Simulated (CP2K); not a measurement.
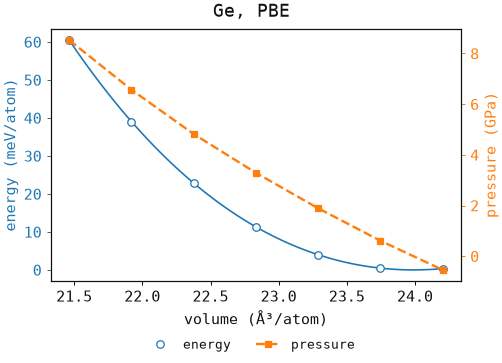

The picture above shows the energy and pressure against volume for Ge, space group P6_3/mmc (No. 194).

Cell as given: a = 3.998 Å, b = 3.998 Å, c = 6.599 Å, α = 90.00°, β = 90.00°, γ = 120.00°; 4 atoms.

How it was computed, with CP2K 2026.2: DFT in Gaussian orbitals with a plane-wave density, no spin polarisation; energies at scaled volumes of the given cell, shape and fractions fixed, counted from the fit's minimum, third-order Birch-Murnaghan fit. Level: PBE.

- k mesh: 8×8×4
- occupations: Fermi–Dirac
- smearing width: 0.05 eV
- potentials: GTH PBE with UZH TZVP basis
- density cutoff: 6123 eV
- program settings: ngrids 5, basis sets Ge TZVP-MOLOPT-PBE-GTH-q4, cutoff ry 450 Ry, rel cutoff ry 60 Ry

**How stiff is the solid, and where is its volume at rest?**

A third-order Birch–Murnaghan fit gives V0 = 23.99 Å³/atom, B0 = 59.4 GPa and B′ = 4.5.

**Read off the course of the pressure.**

It falls from 8.53 GPa at volume 21.46 Å³/atom to −0.54 GPa at 24.20 Å³/atom, and changes sign near 23.99 Å³/atom.

Caveats: the atomic fractions, and in a volume scan the shape, are frozen while scaling, which makes layered, chain and framework solids too stiff.

The PBE equation of state behind this (4 atoms in its input) took 1.9 min on one thread of Arm Neoverse V1. The host was shared with other jobs.
